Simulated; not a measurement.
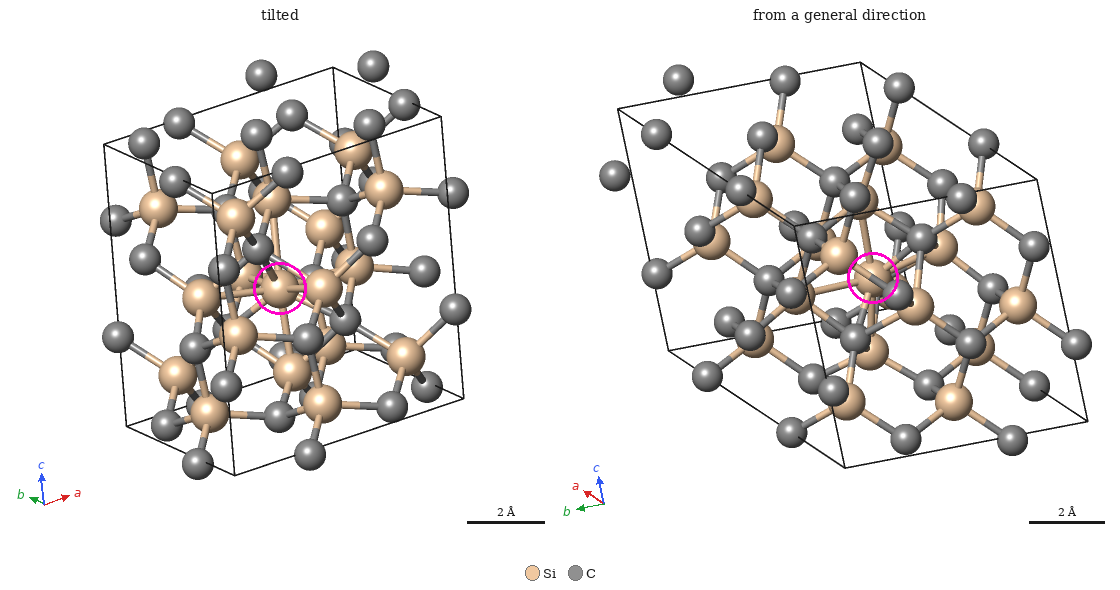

Figure: ball-and-stick view slightly off an axis and from a general direction. Thin lines show the supercell, with boundary atoms drawn in all their periodic places. The host is SiC, in a cell of 36 sites, and the cell is neutral. A ring marks the defect's site.

**Describe the defect.**

An interstitial silicon atom. It is bonded to six Si and three C (about 2.2 to 2.4 Å to Si, 1.9 Å to C).

The atoms were relaxed in the host's cell with the program, DFT PBE, scalar-relativistic, plane waves, PAW.

Run time: the PBE relaxation behind this needed 61 s (wall time) on 4 threads of Intel Xeon Platinum 8259CL (Skylake/Cascade Lake). Shared machine; development build.
